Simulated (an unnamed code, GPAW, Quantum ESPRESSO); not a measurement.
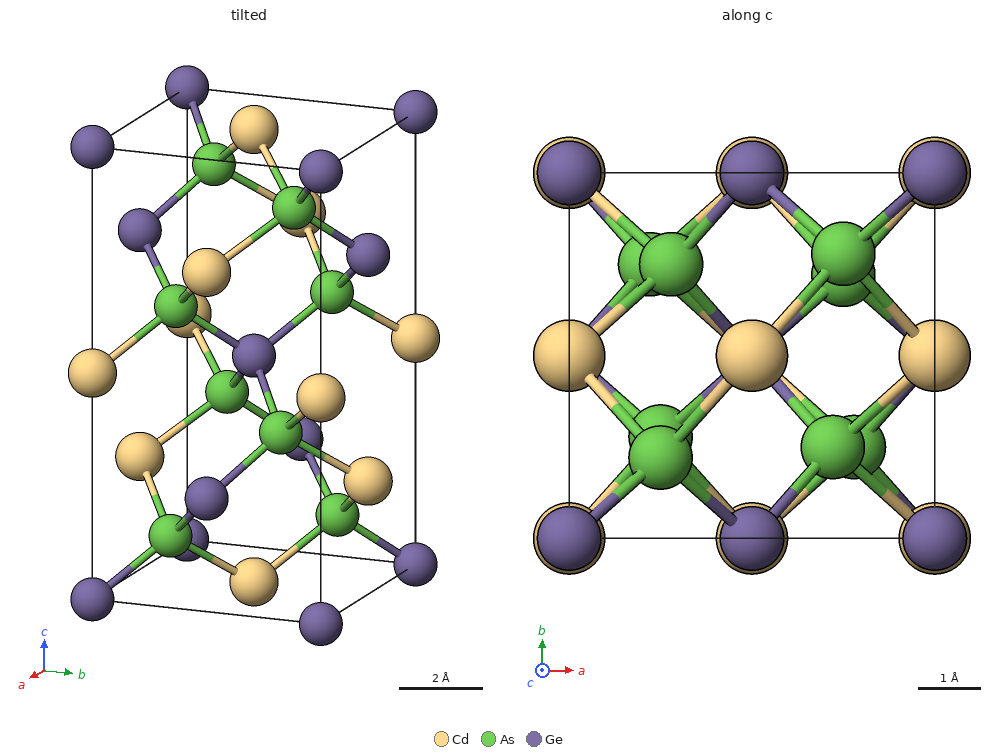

CdGeAs₂, chalcopyrite, space group I-42d (No. 122), a = 5.978 Å, b = 5.978 Å, c = 11.329 Å, α = 90.00°, β = 90.00°, γ = 90.00°. The structure above is drawn in ball-and-stick style and viewed slightly off an axis and along the c axis. The frame is the conventional unit cell; atoms at its boundary are shown with their periodic copies. The cell is a structure listed in the Materials Project.

One fixed geometry in three programs or potential sets. Alike in all runs: functional PBE; k mesh 6 × 6 × 6 on the run's cell of 8 atoms; occupations fermi-dirac, width 0.05 eV; no spin polarisation; no spin-orbit coupling.

| program | gap (eV) | pressure (GPa) |
| --- | --- | --- |
| Quantum ESPRESSO (SSSP 1.3 efficiency) | ? | ? |
| GPAW (PAW data 1.2.1) | 0.19 | 2.2 |
| unnamed code (unnamed-code PAW) | 0.19 | 2.2 |

Estimate the row of Quantum ESPRESSO (SSSP 1.3 efficiency).

Answer. A gap of 0.19 eV and a pressure of 2.3 GPa. The other rows span 0.19 to 0.19 eV and 2.2 to 2.2 GPa.

Gaps are the least found among the computed k-points, which can miss the band edges. Plane-wave pressures hold the error of each finite cutoff.

Caveat: semilocal functionals give gaps below the measured ones; gaps of a few tenths of an eV or less are fragile: at this level of theory the bands may already be inverted off the mesh, while measured gaps, where the compound is known, are often wider than semilocal functionals give.

Wall times with 8 atoms in the input: PBE single point in the unnamed code, 18 s on 4 threads of Arm Neoverse V1. Each time covers all that its run computed. The hosts were shared, so the times are rough. The unnamed code was a development build. Quantum ESPRESSO was version 7.5.
